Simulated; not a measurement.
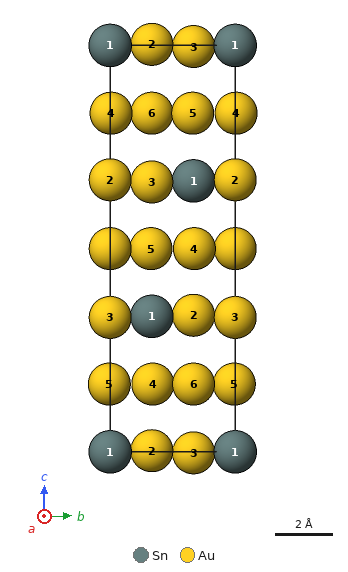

This is the input geometry for a relaxation of a crystal of SnAu5 (set up in R32). The picture is a spheres-only view of the conventional cell (3 times the calculation's cell), seen along the a axis. Lengths and directions refer to the drawn axes.

Case: relaxed kmesh: [6, 6, 6] Gamma-centred.

The calculation used DFT PBEsol, scalar-relativistic, plane waves, PAW.

Input
```yaml
crystal:
  lattice:
    - [2.5459997064, 1.4699336158, 4.77767]
    - [-2.5459997064, 1.4699336158, 4.77767]
    - [0.0, -2.9398672317, 4.77767]
  atoms:
    - { symbol: Sn, position: [0.0, 0.0, 0.0] }
    - { symbol: Au, position: [0.6693, 0.6693, 0.6693] }
    - { symbol: Au, position: [0.3307, 0.3307, 0.3307] }
    - { symbol: Au, position: [0.5, 0.17365, 0.82635] }
    - { symbol: Au, position: [0.82635, 0.5, 0.17365] }
    - { symbol: Au, position: [0.17365, 0.82635, 0.5] }
basis:
  ecutwfc: 420
kpoints:
  mp_grid: { grid: [6, 6, 6] }
hamiltonian:
  xc: pbesol
scf:
  occupations: { method: gaussian, width: 0.1 }
output:
  forces: true
  stress: true
  eigenvalues: true
relax:
  adjacent_minimum: "off"
  f_tol: 0.01
  max_steps: 60
  cell: { stress_tol: 0.05 }
```

Launched with:
```bash
dft run input.yaml --threads 1 --pin off --max-ram 2560MiB --backend cpu --events-out ev --progress --plain --runs-dir out
```

**What does the optimiser find from here?**

The energy falls by 27.5 meV per cell of the calculation in 5 accepted moves (8 points after the start). The largest force component goes from 0.058 to 0.0041 eV/Å. Pressure: 0.20 GPa at the start and 0.03 GPa at the end. The line search rejected the trial steps at points 3, 4 of the run, counted from 0. The SCF was repeated once at an unchanged geometry on a basis and grid sized afresh for the cell, which shifted the energy by 0.1 meV per cell of the calculation at most. The largest moves relative to the cell, 0.018 Å, are those of Au2 and Au3. Au3 goes along −c. Sn stays in place. The drawn cell changes as follows: a = b 5.092 → 5.197 Å (+2.1 %), c 14.333 → 13.823 Å (−3.6 %); the volume changes by +0.5 %. Among the contacts that change: Au4–Au5 2.971 → 3.046 Å, Au2–Au3 2.941 → 3.002 Å, Sn1–Au2 2.940 → 3.001 Å, Au2–Au4 2.910 → 2.855 Å. The space group stays R32 (No. 155).

After the run, drawn alike:

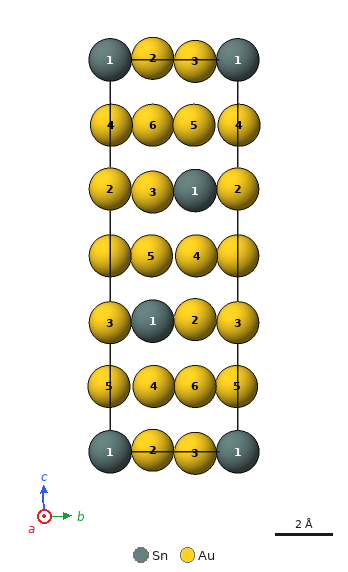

Run time: a run of the PBEsol cell relaxation behind this (6 atoms in its input) needed 6.1 min on one thread of AMD EPYC 7R43 (Zen 3), with a peak memory of 0.53 GiB. The host was shared with other jobs. The program was a development build.
